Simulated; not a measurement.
## Geometry relaxation, with input and output: Te

- system: Te (P3₁21, 3 atoms in the cell)
- method: DFT PBE+D3(BJ), scalar-relativistic, plane waves, PAW, no spin polarisation

The structure derives from an entry of the Crystallography Open Database. Figures and captions count atoms from 1; the log counts them from 0 in places.

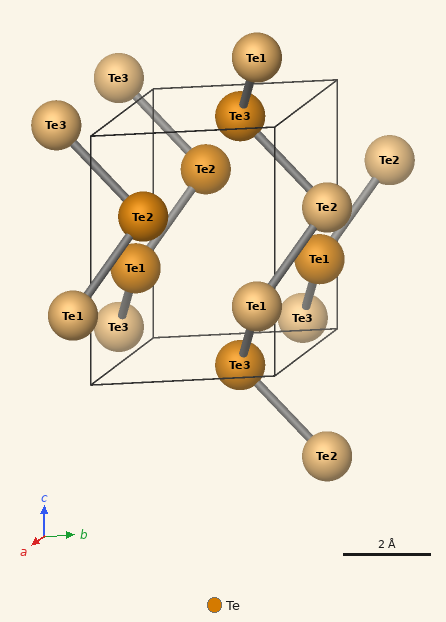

Figure 1. The input geometry (ball-and-stick view of the cell of the calculation, seen slightly off an axis; neighbours outside the cell are drawn fainter; atoms are numbered from 1 in the order of the input). An atom can appear more than once, as a periodic image.

Key numbers

| quantity | value |
| --- | --- |
| outcome | converged |
| space group (tolerance 0.01 Å) | P3₁21 (152) |
| electrons treated | 48 |
| free energy | −20941.1869 eV |
| Fermi energy | 9.695 eV |
| gap on the k-point mesh | 0.04 eV by band count, under the smearing |
| pressure | −0.01 GPa |
| final volume | 96.36 Å³ |
| largest force (length of the vector) at the end | 0.003 eV/Å |
| final cell | a = 4.319 Å, b = 4.319 Å, c = 5.966 Å, α = 90.00°, β = 90.00°, γ = 120.00° |
| hardware | 1 thread of Arm Neoverse V2, 24 GiB of memory available, shared host |
| wall time | 58 s |
| peak memory | 0.53 GiB |

The input
```yaml
crystal:
  lattice:
    - [4.3186088734, 0.0, 0.0]
    - [-2.1593044367, 3.7400249934, 0.0]
    - [0.0, 0.0, 5.9657427892]
  atoms:
    - { symbol: Te, position: [0.2847388758, 0.0, 0.3333333333] }
    - { symbol: Te, position: [0.0, 0.2847388758, 0.6666666667] }
    - { symbol: Te, position: [0.7152611242, 0.7152611242, 0.0] }
basis:
  ecutwfc: 420
kpoints:
  mp_grid: { grid: [12, 12, 8] }
hamiltonian:
  xc: pbe
  dispersion: d3bj
scf:
  occupations: { method: gaussian, width: 0.1 }
output:
  forces: true
  stress: true
  eigenvalues: true
  write_density: true
  write_potential: true
  elf: true
  volumetric_format: npy
relax:
  adjacent_minimum: "off"
  f_tol: 0.005
  max_steps: 80
  cell: { stress_tol: 0.05 }
```

Launch command:
```bash
dft run input.yaml --threads 1 --pin off --max-ram 2560MiB --backend cpu --events-out ev --progress --plain --runs-dir out
```

Log
```
Engine: dft, aarch64-unknown-linux-gnu
Pseudopotentials: kind: paw
Pseudopotential: Te, paw, valence charge 16, recommended cutoff 420 eV (normal), Te.paw
Functional definition: PBE
  parameter kappa = 0.804
  parameter beta = 0.06672455060314922
  exchange = pbe_x(kappa = kappa, mu = beta*pi^2/3)
  correlation = pbe_c(beta = beta)
Crystal: 3 atoms, lattice volume = 96.357 Å³
Basis set: ecut = 420 eV, 1897 PW (Γ), exchange–correlation on 60×60×80 points (8 copies of the dense FFT grid, shifted against one another)
Bands: 29, of which v1, the nominal top of the filled ones, is band 24 counted from 1 (23 counted from 0)
Symmetry: 6 space group operations
Space group: P3121 (ITA 152), of the structure as read, at distance tolerance 4.6e-5 Å
k-points: 131 of 1152 (time reversal used)
Non-local potential: Te, projectors of the file, l = 0: 2, l = 1: 2, l = 2: 2, l = 3: 2
PAW form: soft (Blöchl's): semilocal exchange-correlation on the pseudo side does not see the compensation charge
PAW one-centre angular grid: Te, 590 points (default); XC on 64 Gauss nodes
Initial density: superposition of atomic densities (neutral atoms: chi_scale 0, normalization atom), corrected by the library's trained network
Initial wavefunctions: pseudopotential atomic-orbital guess
Functional: x = pbe(κ = 0.804, μ = 0.2195149727645171), c = pbe(β = 0.06672455060314922)
SCF iter   1: F=—  HF=-20941.188909 eV  |F-HF|=—  |Δ(HF+E_count)|=         —  Δρ=1.61e-3  dr2=1.78e-3  ethr=1.77e-3  ⟨swp⟩=7.2  Hψ=17184  notcnv=0
preconditioner: auto → Resta (q_TF=auto, 2.429 Å⁻¹)  ε∞=4.4  [insulator: Δε(μ)=0.209 eV  Ē_g=8.712 eV  σ=0.100 eV  W_gap=0.52  n_scr=22 (ndim 8)  ℏωp=16.0 eV  f_vac=0.016  D(μ)=0.05/eV (n_scr^D=0)  ε∞_Penn≈4.4]
SCF iter   2: F=—  HF=-20941.186611 eV  |F-HF|=—  |Δ(HF+E_count)|=   2.30e-3  Δρ=8.71e-4  dr2=4.23e-4  ethr=3.70e-6  ⟨swp⟩=2.5  Hψ=8174  notcnv=0
SCF iter   3: F=—  HF=-20941.186882 eV  |F-HF|=—  |Δ(HF+E_count)|=   2.71e-4  Δρ=3.37e-4  dr2=7.35e-5  ethr=8.81e-7  ⟨swp⟩=3.0  Hψ=7019  notcnv=0
SCF iter   4: F=—  HF=-20941.186943 eV  |F-HF|=—  |Δ(HF+E_count)|=   6.06e-5  Δρ=6.90e-5  dr2=3.59e-6  ethr=1.53e-7  ⟨swp⟩=2.0  Hψ=4874  notcnv=0
SCF iter   5: F=—  HF=-20941.186944 eV  |F-HF|=—  |Δ(HF+E_count)|=   1.18e-6  Δρ=1.35e-5  dr2=1.21e-7  ethr=7.48e-9  ⟨swp⟩=2.0  Hψ=6839  notcnv=0
SCF iter   6: F=-20941.186944 eV  HF=-20941.186944 eV  |F-HF|=4.77e-9  |Δ(HF+E_count)|=   1.32e-7  Δρ=2.50e-6  dr2=4.83e-9  ethr=2.08e-10  ⟨swp⟩=12.9  Hψ=27332  notcnv=0
SCF 1 converged in 6 iterations: F = -20941.186944 eV  dr2 = 4.83e-9
  greatest PAW one-centre occupation: 0.998 electrons in one spin orbital (limit 2), on the Te atom at site 2 (counted from 0), in its partial waves of l = 2
relax step   1: F+E_penalty+E_count = -20941.18694400 eV  Δ(F+E_penalty+E_count) = +0.000e0 eV  max|allowed force component| = 3.000e-3 eV/Å  Δτ_max = 0.0000 Å  P = -0.010 GPa  Ω = 96.357 Å³  (6 SCF iters, dr2 threshold 1.00e-7 eV, accepted)
Initial density: handed on by an earlier stage of this run
Initial wavefunctions: pseudopotential atomic-orbital guess (no wavefunctions were taken with the density)
iter 1 solved again at ethr=1.77e-7 eV; its pass at ethr=3.10e-3 eV (dr2=8.50e-5 eV) is discarded
SCF iter   1: F=—  HF=-20941.186938 eV  |F-HF|=—  |Δ(HF+E_count)|=         —  Δρ=2.83e-6  dr2=5.96e-9  ethr=1.77e-7  ⟨swp⟩=3.5  Hψ=26865  notcnv=0
eigensolver tolerance schedule: the retry pair's looser diagonalisation over-reported the residual by 14260.15 of it (diagonalisation noise at 4.39 of the residual, at the tolerance the schedule requests for it); recorded, not acted on — ethr = c·dr2/N_el stays at c = 1.0e-1
preconditioner: auto → Resta (q_TF=auto, 2.429 Å⁻¹)  ε∞=4.4  [insulator: Δε(μ)=0.213 eV  Ē_g=8.711 eV  σ=0.100 eV  W_gap=0.54  n_scr=22 (ndim 8)  ℏωp=16.0 eV  f_vac=0.014  D(μ)=0.05/eV (n_scr^D=0)  ε∞_Penn≈4.4]
SCF iter   2: F=—  HF=-20941.186944 eV  |F-HF|=—  |Δ(HF+E_count)|=   5.69e-6  Δρ=1.36e-6  dr2=1.95e-9  ethr=1.24e-11  ⟨swp⟩=3.5  Hψ=8649  notcnv=0
SCF iter   3: F=—  HF=-20941.186944 eV  |F-HF|=—  |Δ(HF+E_count)|=   2.38e-9  Δρ=8.11e-7  dr2=7.48e-10  ethr=4.06e-12  ⟨swp⟩=2.0  Hψ=4559  notcnv=0
SCF iter   4: F=-20941.186944 eV  HF=-20941.186944 eV  |F-HF|=7.28e-12  |Δ(HF+E_count)|=   1.40e-9  Δρ=1.11e-7  dr2=1.33e-11  ethr=1.00e-12  ⟨swp⟩=6.9  Hψ=20856  notcnv=0
SCF 2 converged in 4 iterations: F = -20941.186944 eV  dr2 = 1.33e-11
  greatest PAW one-centre occupation: 0.998 electrons in one spin orbital (limit 2), on the Te atom at site 0 (counted from 0), in its partial waves of l = 2
relax step   2: F+E_penalty+E_count = -20941.18694400 eV  Δ(F+E_penalty+E_count) = -2.085e-9 eV  max|allowed force component| = 3.003e-3 eV/Å  Δτ_max = 0.0000 Å  P = -0.010 GPa  Ω = 96.357 Å³  stress off target by 2.85e-2 GPa  SCF on the basis re-selected at this cell (its energy is not comparable with the rows above)  (4 SCF iters)
```

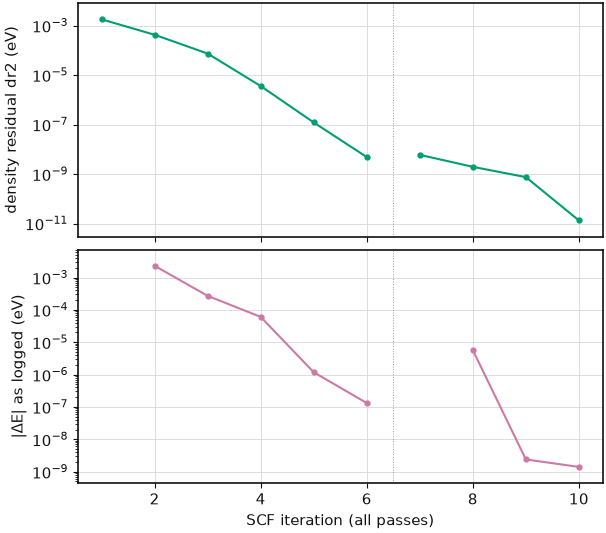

Figure 2. Convergence of the self-consistent field: density residual dr2 and size of the energy change against the SCF iteration. The dotted lines part the SCF passes of the relaxation: geometry steps, rejected trials and re-solves on a re-selected basis. The passes take 6 and 4 iterations.

```
basis re-selected at this cell: Δ(F+E_penalty+E_count) = -2.085e-9 eV, ΔP = -0.000 GPa vs the last step (what re-selecting the basis moved, of the pressure what is left beyond the Pulay correction that the steps carried, after the strain that the cell walked since its last selection, with what the two solves' SCF thresholds leave and, on support functions, any second-order correction that the steps lacked; it is no measure of the basis error at this ecutwfc). This SCF's stress stands 2.85e-2 GPa from its target on what of the cell is left free (relax.cell.stress_tol is 5.00e-2 GPa) and its largest allowed force component is 3.00e-3 eV/Å (relax.f_tol is 5.00e-3 eV/Å): within both
SCF converged after 4 iterations
Free energy (F): -20941.186944 eV
Harris-Foulkes:  -20941.186944 eV  (|F-HF|=7.28e-12)
Internal energy: -20941.186680 eV  (E = F + TS)
E sigma→0 (E₀):  -20941.186812 eV
Entropy (-TS):   -0.000264 eV (-0.088 meV/atom)
Fermi energy:    9.694970 eV
--- Per-component energies (eV) ---
  E_band       = -762.276138
  E_kinetic    = 541.077188
  E_local      = -3627.056848  (includes V_loc(G=0)·N_el)
  E_nonlocal   = -931.370078
  E_hartree    = 2352.577518
  E_xc         = -372.866269
  E_vxc        = -312.268141  (∫ρ·V_xc dr)
  E_paw        = -13985.734334  (= ΣΔE_a)
  E_vpaw       = -1137.812666  (= ΣTr[D̂ρ^β])
  E_aug_tail   = -0.000635  (compensation charges beyond the density's cutoff)
  E_ewald      = -4916.443798
  E_disp       = -1.369424  (pairwise vdW)
  E_smearing   = -0.000264  (= −TS)
  E_closure    = 0.000000  (closes the sum)
  Σ components = -20941.186944   (vs F -20941.186944, Δ=0.00e0)
--- Forces (eV/Å), atoms counted from 1 ---
  atom   1  Te     0.00300274     0.00000000     0.00000000
  atom   2  Te    -0.00150137     0.00260045     0.00000000
  atom   3  Te    -0.00150137    -0.00260045    -0.00000000
  max |Σ_I F_I| component: 6.94e-18 eV/Å
--- Stress (GPa, compression-positive) ---
       -0.028459       0.000000       0.000000
        0.000000      -0.028459       0.000000
        0.000000      -0.000000       0.026604
  P = ⅓ Tr σ = -0.0101 GPa (-0.101 kbar)
--- Band table (eV; the first three rows and the last of 131) ---
  k-point 0: bands = ["-27.8474", "-27.8474", "-27.8071", "-27.8071", "-27.8063", "-27.7440", "-27.6899", "-27.6899", "-27.6895", "-27.6628", "-27.6564", "-27.6564", "-27.6321", "-27.6211", "-27.6211", "-4.2303", "-0.8607", "-0.8607", "6.7204", "7.0605", "7.0605", "7.8821", "7.8821", "8.5044", "10.6508", "10.6508", "11.3395", "14.5595", "14.5595"]
  k-point 1: bands = ["-27.8547", "-27.8387", "-27.8106", "-27.8067", "-27.8027", "-27.7470", "-27.6911", "-27.6897", "-27.6884", "-27.6625", "-27.6566", "-27.6566", "-27.6307", "-27.6239", "-27.6188", "-4.1734", "-1.5886", "-0.1060", "6.6830", "6.7438", "7.1901", "7.9385", "8.0594", "8.5311", "10.5152", "10.5406", "11.1734", "14.1226", "15.1104"]
  k-point 2: bands = ["-27.8600", "-27.8294", "-27.8131", "-27.8081", "-27.7968", "-27.7552", "-27.6918", "-27.6901", "-27.6868", "-27.6618", "-27.6572", "-27.6571", "-27.6272", "-27.6264", "-27.6176", "-4.0034", "-2.2556", "0.6135", "6.1899", "6.8080", "7.1574", "8.1118", "8.3811", "8.6095", "10.2239", "10.2766", "10.7760", "13.7297", "15.0763"]
  k-point 130: bands = ["-27.8626", "-27.8129", "-27.8129", "-27.8100", "-27.7751", "-27.7751", "-27.6935", "-27.6935", "-27.6812", "-27.6649", "-27.6561", "-27.6561", "-27.6383", "-27.6383", "-27.6038", "-2.0993", "-2.0993", "-0.8742", "4.2236", "4.2587", "4.2587", "8.7761", "9.6518", "9.6518", "9.6874", "10.5774", "10.5774", "15.7483", "16.0537"]
--- Relaxed structure (1 steps of the walk, 1 accepted, 1 SCFs on fresh bases) ---
  F+E_penalty+E_count = -20941.18694400 eV   max|allowed force component| = 3.003e-3 eV/Å   (the final SCF, on the basis selected at the relaxed cell)
  cell:  # Å, volume = 96.3569 Å³
    - [4.318608873415418, 0.0, 0.0]
    - [-2.159304436707709, 3.740024993386647, 0.0]
    - [0.0, 0.0, 5.9657427892]
  atoms:
    - { symbol: Te, position: [0.2847388758, 0.0, 0.33333333333333326] }
    - { symbol: Te, position: [0.0, 0.2847388758, 0.6666666666666665] }
    - { symbol: Te, position: [0.7152611242, 0.7152611242, 0.0] }
```

Trajectory as extended XYZ (Å, eV, eV/Å), 2 frames, from step=1 to step=2
```
3
Lattice="4.3186 0.0000 0.0000 -2.1593 3.7400 0.0000 0.0000 0.0000 5.9657" Properties=species:S:1:pos:R:3:forces:R:3 step=1 energy=-20941.18694 pressure_GPa=-0.01
Te    1.2297    0.0000    1.9886    0.0030   0.0000   0.0000
Te   -0.6148    1.0649    3.9772   -0.0015   0.0026   0.0000
Te    1.5445    2.6751    0.0000   -0.0015  -0.0026   0.0000
3
Lattice="4.3186 0.0000 0.0000 -2.1593 3.7400 0.0000 0.0000 0.0000 5.9657" Properties=species:S:1:pos:R:3:forces:R:3 step=2 energy=-20941.18694 pressure_GPa=-0.01
Te    1.2297    0.0000    1.9886    0.0030   0.0000   0.0000
Te   -0.6148    1.0649    3.9772   -0.0015   0.0026   0.0000
Te    1.5445    2.6751    0.0000   -0.0015  -0.0026   0.0000
```

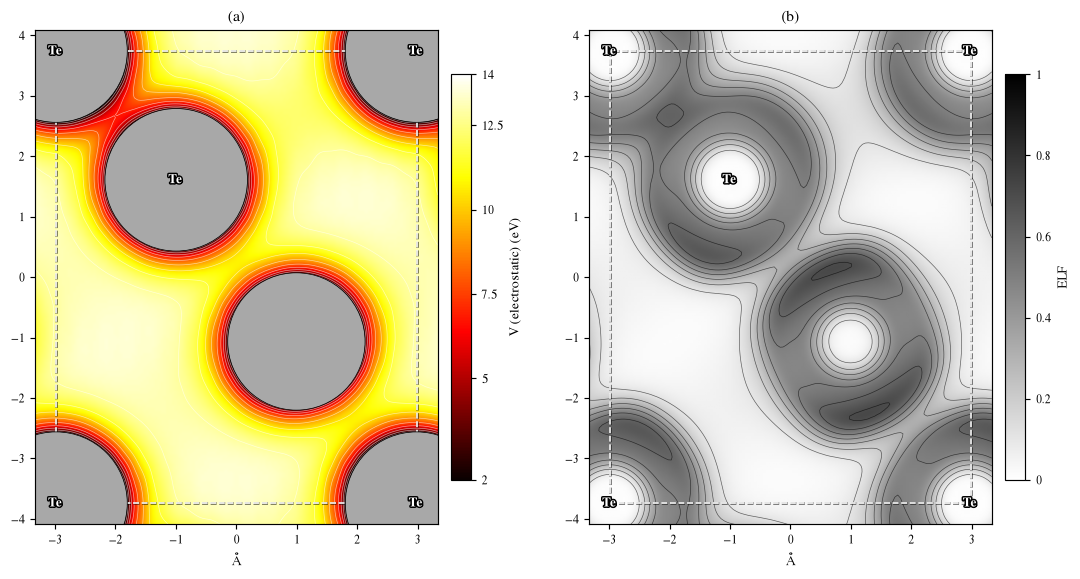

Figure 3. (a) electrostatic potential energy of an electron; (b) ELF on the (110) plane of the conventional cell. Grey discs, where drawn, cover atomic cores. Te–Te (2.91 Å): the ELF peaks at about 0.60 between the atoms. Outside the cores the potential energy rises away from the atoms and is highest about 2.6 Å from the nearest atoms; outside the discs it spans about 11 eV, and its zero is arbitrary. The plotted fields are those of the smooth pseudo-waves, so they aren't physical inside the PAW spheres.

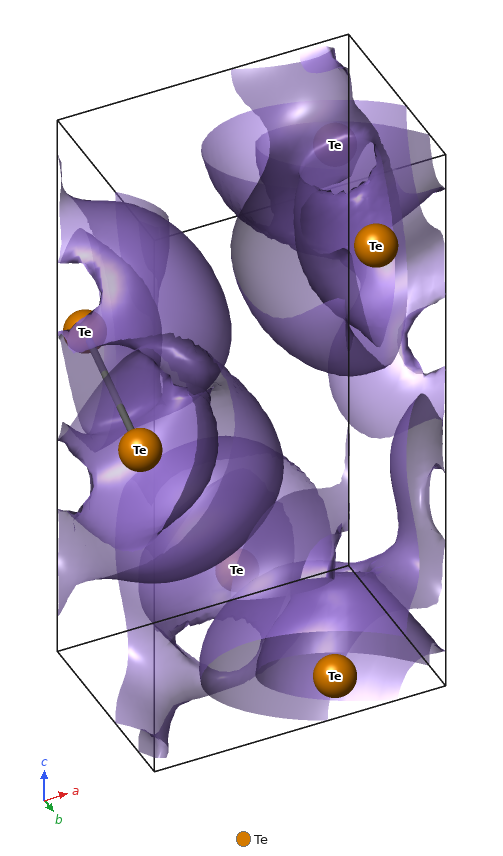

Figure 4. Isosurface of the electron localisation function at 0.5 (purple), seen at an oblique angle. Core shells and regions of very low density are left out. Sticks mark near contacts. The outline is the cell set on symmetry axes. Profiles from the grid: Te–Te (2.91 Å): the ELF peaks at about 0.60 between the atoms.
